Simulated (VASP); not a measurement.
# Energy of NbAs along an even scaling of the cell

System: NbAs (I4₁md, 4 atoms in the cell).
Method: Kohn-Sham DFT of a periodic cell, PBEsol, VASP PAW PBE potentials, recommended, no spin polarisation (VASP 6.6.1).

The 7 runs differ only in the geometry, by an even scaling of the cell at fixed fractional positions. The structure derives from an entry of the Crystallography Open Database.

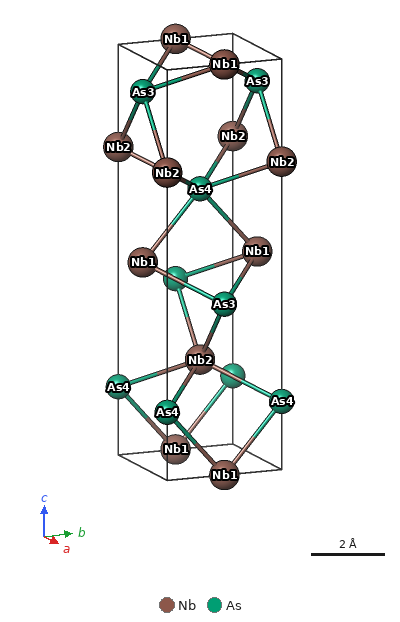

Figure 1. The structure of run 4 (ball-and-stick view of the cell 2 times as large as that of the calculation, set on its symmetry axes, seen slightly off an axis; atoms are numbered from 1 in the order of the input). An atom can appear more than once, as a periodic image.

**INCAR of run 4**
```
PREC = Accurate
ENCUT = 520
EDIFF = 1E-7
ISMEAR = -1
SIGMA = 0.05
LREAL = False
LASPH = True
NELM = 80
ALGO = Normal
ISIF = 2
LWAVE = False
LCHARG = False
GGA = PS
NBANDS = 26
```

**KPOINTS of run 4**
```
regular mesh
0
Gamma
  11 11 11
```

**POSCAR of run 4**
```
NbAs
1.0
   -1.7258500000      1.7258500000      5.8400000000
    1.7258500000     -1.7258500000      5.8400000000
    1.7258500000      1.7258500000     -5.8400000000
Nb As
2 2
Direct
    0.5000000000      0.0000000000      0.5000000000
    0.7500000000      0.7500000000      0.0000000000
    0.9160000000      0.4160000000      0.5000000000
    0.1660000000      0.1660000000      0.0000000000
```

Command:
```bash
cat potpaw_PBE.64/Nb_sv/POTCAR potpaw_PBE.64/As/POTCAR > POTCAR
mpirun -np 1 vasp_std > vasp.out
```

Run 5 differs from it as follows:
```diff
-   -1.7258500000      1.7258500000      5.8400000000
-    1.7258500000     -1.7258500000      5.8400000000
-    1.7258500000      1.7258500000     -5.8400000000
+   -1.7372798033      1.7372798033      5.8786766238
+    1.7372798033     -1.7372798033      5.8786766238
+    1.7372798033      1.7372798033     -5.8786766238
```

**Results, with one run withheld**

| run | volume per atom (Å³) | free energy per atom, from the lowest run given (meV) | pressure (GPa) | gap on the mesh (eV) |
| --- | --- | --- | --- | --- |
| 1 | 16.351 | 24.12 | 9.88 | 0.03 |
| 2 | 16.699 | 7.46 | 5.41 | 0.03 |
| 3 | 17.047 | 0.00 | 1.41 | 0.00 |
| 4 | 17.395 | 0.78 | −2.18 | 0.00 |
| 5 | 17.743 | ? | ? | ? |
| 6 | 18.091 | 23.70 | −8.28 | 0.00 |
| 7 | 18.438 | 44.38 | −10.86 | 0.00 |

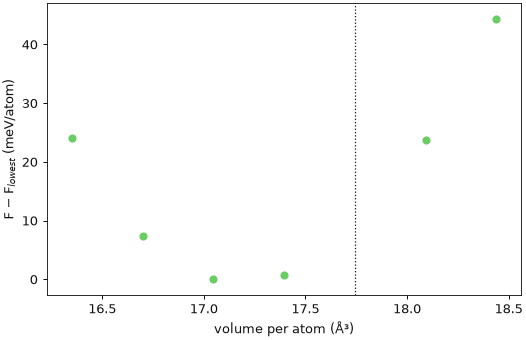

Figure 2. Free energy per atom of the runs given; the dotted line marks run 5.

What should run 5 give?

A cubic polynomial in V^(−2/3) (the Birch–Murnaghan form), fitted to the 6 runs given, misses them by at most 0.01 meV per atom. With x = V^(−2/3) − 0.14943 Å⁻², it reads F = −0.11585 − 1402.8 x + 9.5599e+05 x² + 1.1671e+06 x³ (meV per atom). At run 5 it gives 8.93 meV per atom, and the run itself gives 8.93. The slope of the fit gives a pressure −dF/dV of −5.34 GPa there, and the run prints −5.41 GPa. The two needn't agree exactly: the fit is approximate, and the printed stress carries an error of its own. The fit has its minimum at 17.185 Å³ per atom, where V d²F/dV² gives 179 GPa. Cell shape and fractional positions are held, so this is the stiffness under even scaling; the relaxed bulk modulus wasn't computed.

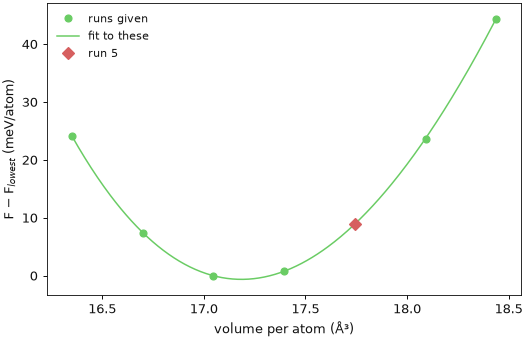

Figure 3. The fit and the withheld run.

**OSZICAR and lines of OUTCAR (run 5)**
```
N       E                     dE             d eps       ncg     rms          rms(c)
DAV:   1     0.348431084000E+03    0.34843E+03   -0.18893E+04  6552   0.136E+03
DAV:   2    -0.741559652383E+01   -0.35585E+03   -0.34576E+03  7928   0.495E+02
DAV:   3    -0.352906511050E+02   -0.27875E+02   -0.27408E+02 11856   0.104E+02
DAV:   4    -0.371682502662E+02   -0.18776E+01   -0.18657E+01  9944   0.219E+01
DAV:   5    -0.372267819363E+02   -0.58532E-01   -0.58450E-01 11076   0.421E+00    0.110E+01
DAV:   6    -0.351114682124E+02    0.21153E+01   -0.71432E+00 10112   0.185E+01    0.303E+00
DAV:   7    -0.350926919631E+02    0.18776E-01   -0.46460E-01  9406   0.385E+00    0.189E+00
DAV:   8    -0.350769601626E+02    0.15732E-01   -0.66466E-02  9924   0.154E+00    0.385E-01
DAV:   9    -0.350770615354E+02   -0.10137E-03   -0.56194E-03 10672   0.488E-01    0.220E-01
DAV:  10    -0.350771527363E+02   -0.91201E-04   -0.11536E-03  9056   0.294E-01    0.309E-02
DAV:  11    -0.350771382693E+02    0.14467E-04   -0.59378E-05  9534   0.615E-02    0.131E-02
DAV:  12    -0.350771351825E+02    0.30868E-05   -0.53742E-06 10054   0.233E-02    0.398E-03
DAV:  13    -0.350771351419E+02    0.40623E-07   -0.19049E-07  6954   0.468E-03
   1 F= -.35077135E+02 E0= -.35074004E+02  d E =-.626176E-02
[... from OUTCAR:]
  free energy    TOTEN  =       -35.07713514 eV
  energy without entropy =      -35.07087338  energy(sigma->0) =      -35.07400426
 E-fermi :   9.2573     XC(G=0): -11.8667     alpha+bet :-15.9913
  free  energy   TOTEN  =       -35.0771351419 eV
  energy  without entropy=      -35.0708733826  energy(sigma->0) =      -35.07400426
```

Wall-clock times with 4 atoms in the input: PBEsol equation of state (6 runs), 7.3 to 8.6 min each; PBEsol single point, 9.4 min. They ran on one MPI rank of Intel Xeon Platinum 8488C (Sapphire Rapids). This isn't a like-for-like benchmark. The hosts were shared with other jobs, which can slow a run.
